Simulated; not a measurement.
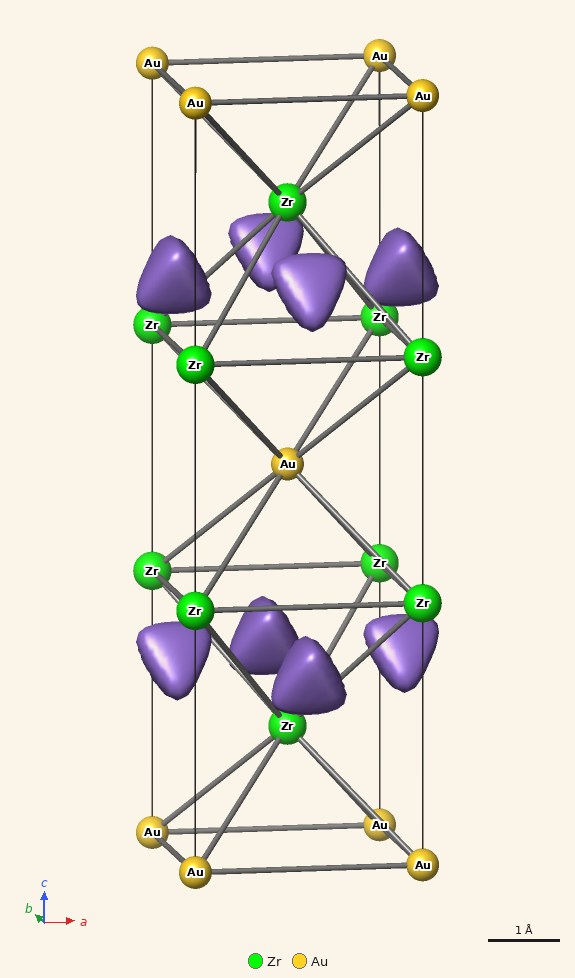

*Zr2Au. Isosurface of the electron localisation function at 0.65 (purple), seen slightly off an axis. Core shells and regions of very low density are left out. Sticks mark near contacts.*

Space group I4/mmm; changed on purpose from its base cell (strain along c alone, the other axes held, atoms relaxed: -4.5 %); computed pressure about 6 GPa in this cell.

Method: DFT r2SCAN, scalar-relativistic, plane waves, PAW.

In a PAW calculation such maps are meaningful between the atoms, not at the nuclei.

Question: What do the ELF domains correspond to?

Answer: The ELF exceeds this value in four pockets between the atoms, centred on no nucleus (multi-centre or interstitial), counted in one cell of 6 atoms. Any copies at cell faces, edges or corners count once.

Values along the shortest contacts:
Zr–Au (2.93 Å): the ELF is about 0.25 at the midpoint (no shared electron pair shows on this line). Zr–Zr (3.08 Å): the ELF is about 0.20 at the midpoint (no shared electron pair shows on this line).

Question: Does the calculation make it a metal, or give it a gap?

Answer: It has no gap at the Fermi level in this calculation.

The r2SCAN relaxation behind this (6 atoms in its input) took 1.7 min of wall time on one thread of Intel Xeon 6975P-C (Granite Rapids), with a peak memory of 1.2 GiB. The command was `dft run input.yaml --threads 1 --pin off --max-ram 2560MiB --backend cpu --events-out ev --progress --plain --runs-dir out`. The host was shared, and the program was a development build.
